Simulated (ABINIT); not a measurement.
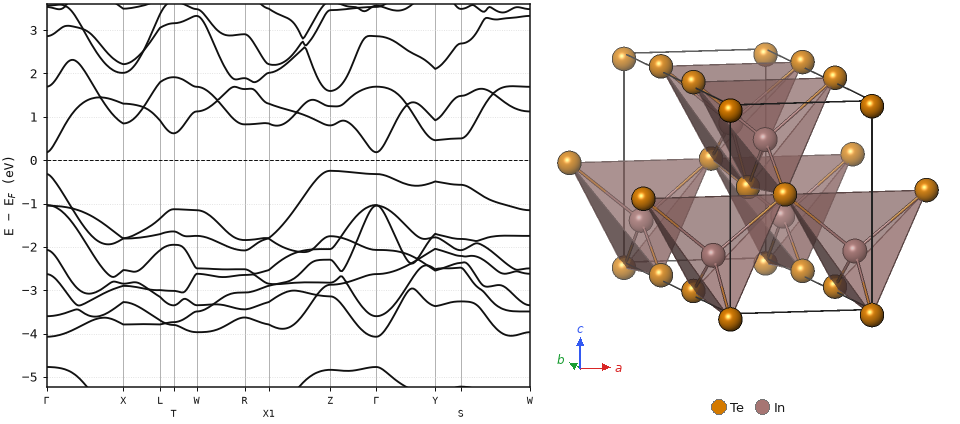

Band structure, beside the structure. Energies are counted from the Fermi level. The path runs straight from each named point to the next.

This input was run:

```
ndtset 2

pp_dirpath "./"
pseudos "Te.GGA_PBE-JTH.xml, In.GGA_PBE-JTH.xml"

acell 14.6842807079 14.6842807079 14.6842807079
rprim
    -0.2878922254     0.8630988040     0.4149439976
     0.2878922254    -0.8630988040     0.4149439976
     0.2878922254     0.8630988040    -0.4149439976
ntypat 2
znucl 52 49
natom 5
typat 1 1 1 2 2
xred
     0.3709840000     0.0234335000     0.3475505000
     0.9731835000     0.9731835000     0.0000000000
     0.6758830000     0.0234335000     0.6524495000
     0.0787470000     0.2400540000     0.8386930000
     0.4013610000     0.2400540000     0.1613070000
chkprim 0
chksymtnons 0
tolsym 1.0e-6

ecut 26.0
pawecutdg 48.0

ixc -497498
usekden 1
pawxcdev 0

occopt 3
tsmear 0.05 eV

nstep 100

iomode 3
prtwf 0
prteig 0
prtebands 0
prtden1 1
prtkden1 1
prtvha1 1
prtvclmb1 1
prtpot1 1

kptopt1 1
ngkpt1 5 5 5
nshiftk1 1
shiftk1 0.0 0.0 0.0
nband1 27
tolvrs1 1.0e-7

iscf2 -2
getden2 1
getkden2 1
nband2 33
nbdbuf2 4
tolwfr2 1.0e-11
kptopt2 -11
ndivsm2 8
prteig2 1
kptbounds2
     0.0000000000     0.0000000000     0.0000000000
     0.2778149864    -0.2778149864    -0.2778149864
     0.0855977026    -0.4700322703    -0.0855977026
     0.0000000000    -0.5000000000     0.0000000000
    -0.2500000000    -0.2500000000    -0.2500000000
     0.0000000000     0.0000000000    -0.5000000000
    -0.2778149864     0.2778149864    -0.7221850136
    -0.5000000000     0.5000000000    -0.5000000000
     0.0000000000     0.0000000000     0.0000000000
    -0.3077827161    -0.3077827161     0.3077827161
    -0.5000000000     0.0000000000     0.0000000000
    -0.2500000000    -0.2500000000    -0.2500000000
```

System: In$_{2}$Te$_{3}$, space group Imm2 (No. 44), 5 atoms in the primitive cell.

Computed with ABINIT 10.8.3 (patched build): r2SCAN, JTH PAW PBE v2.0, no spin polarisation, no spin-orbit coupling, 5×5×5 k mesh, 707 eV cutoff, Fermi-Dirac smearing of 0.05 eV.

Read off the fundamental gap and say whether it is direct.

The material is gapped. The gap along this path is 0.43 eV and indirect, from the valence-band top at Z to the conduction-band bottom at Γ; the smallest direct gap is 0.50 eV, at Γ. At Γ the top valence band lies only 0.07 eV lower.

How much do the top valence band and the lowest conduction band disperse along the path?

The top valence band spans 1.6 eV and the lowest conduction band 1.3 eV.

What are the direct gaps at L, Γ and Y?

The direct gaps are 2.26 eV at L, 0.50 eV at Γ and 0.95 eV at Y.

The PAW data sets were made with another functional. Spin-orbit coupling is left out, which matters for Te and In. LDA, GGA and most meta-GGA functionals understate gaps. The cell is a database's computed one. In reduced coordinates of the cell that was run, X is (0.278, −0.278, −0.278), L is (0.086, −0.47, −0.086), T is (0, −0.5, 0), W is (−0.25, −0.25, −0.25), R is (0, 0, −0.5), X1 is (−0.278, 0.278, −0.722), Z is (−0.5, 0.5, −0.5), Y is (−0.308, −0.308, 0.308) and S is (−0.5, 0, 0).

Cost: the r2SCAN band structure behind this (5 atoms in its input) took 28 min (wall time) on 4 MPI ranks of AMD EPYC 9R45 (Zen 5). Command: `mpirun --bind-to none -np 4 abinit run.abi > log 2>&1`. The host was shared with other jobs, which can slow a run.
